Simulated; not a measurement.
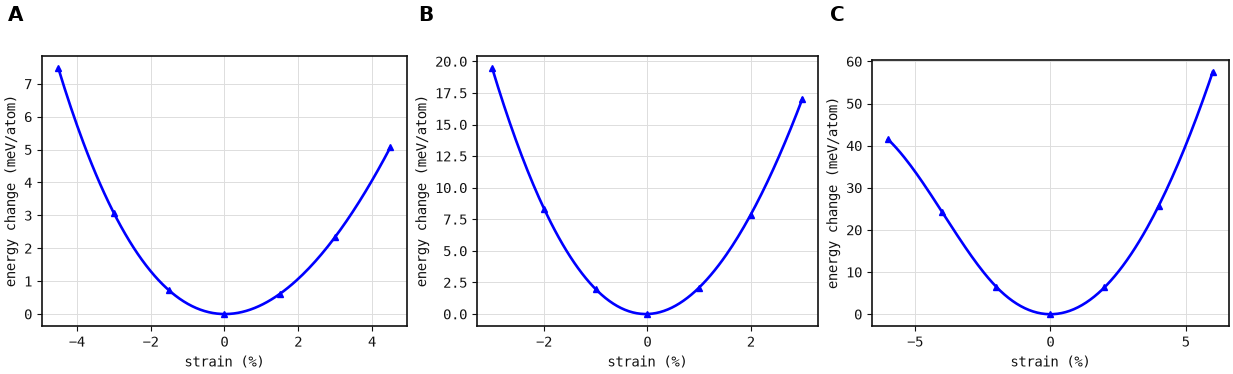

Each panel shows the energy change against strain for one of these solids: CsHgCl₃, Pm-3m (No. 221), 31.4 Å³/atom, strain kind uniaxial c; GaSb, P6_3mc (No. 186), 30.0 Å³/atom, strain kind biaxial ab; OsO₂, P4_2/mnm (No. 136), 10.9 Å³/atom, strain kind uniaxial c.

Calculation: energy, stress and cell of a relaxed crystal along a series of strains, atoms and what the cell freedom names relaxed within the symmetry; stress is positive in compression; plane waves with PAW datasets, Γ-centred k mesh; energies extrapolated to zero smearing. Level: PBE, no spin polarisation.

> Which panel belongs to which solid?

A is CsHgCl₃ (energy change from 0.00 meV/atom to 7.47 meV/atom); B is GaSb (energy change from 0.00 meV/atom to 19.44 meV/atom); C is OsO₂ (energy change from 0.00 meV/atom to 57.47 meV/atom).

For GaSb, limits of the calculation: the gap is small or closes, and spin-orbit coupling could change it.

For OsO₂, limits of the calculation: no spin polarisation, a magnetic state may lie lower; stress is not monotonic along the series.

Wall-clock times with 4 to 6 atoms in the input: PBE single point (3 runs), 8.1 to 40 s each; PBE cell relaxation (18 runs), 83 s to 4.2 min each. They ran on one thread of Arm Neoverse V1 or Arm Neoverse V2. The times give a sense of scale, and aren't a controlled comparison. The hosts were shared, and the program was a development build.
